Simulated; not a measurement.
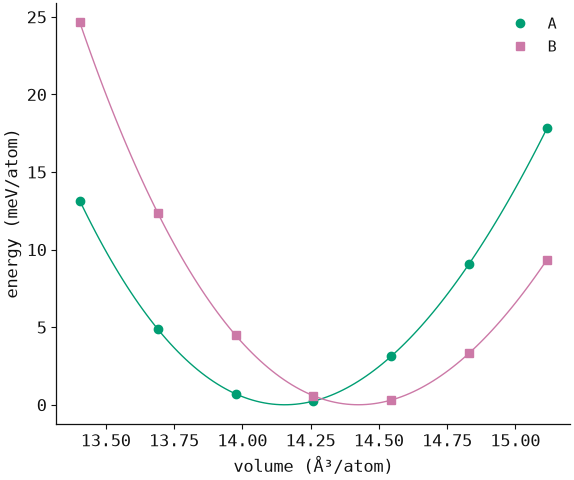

The figure compares two calculations of the energy against volume, each curve from its own zero. The first is for BeS, space group F-43m (No. 216).

The cell holds 2 atoms.

Calculation: plane-wave DFT, no spin polarisation; energies at scaled volumes of the given cell, shape and fractions fixed, counted from the fit's minimum, third-order Birch-Murnaghan fit. Level: r2SCAN.

| setting | value |
| --- | --- |
| k mesh | 9×9×9 |
| occupations | Fermi–Dirac |
| smearing width | 0.05 eV |
| potentials | built-in PAW |
| wave cutoff | 500 eV |
| density cutoff | 2000 eV |

In the second, the level changes from r2SCAN to PBEsol. The second calculation uses wave cutoff 420.0 eV.

### Which of A and B is the second calculation, and what did the change do?

A. The equilibrium volume falls from 14.43 to 14.15 Å³/atom (−1.9 %) and the bulk modulus hardly changes (97.5 and 97.2 GPa).

V0 and the bulk modulus come from third-order Birch–Murnaghan fits.

Run times: 16 timed runs behind this (inputs of 2 atoms) took 0.61 to 11 s of wall time each (median 1.5 s), on 2 threads of Arm Neoverse V1. The hosts were shared with other jobs. The program was a development build.
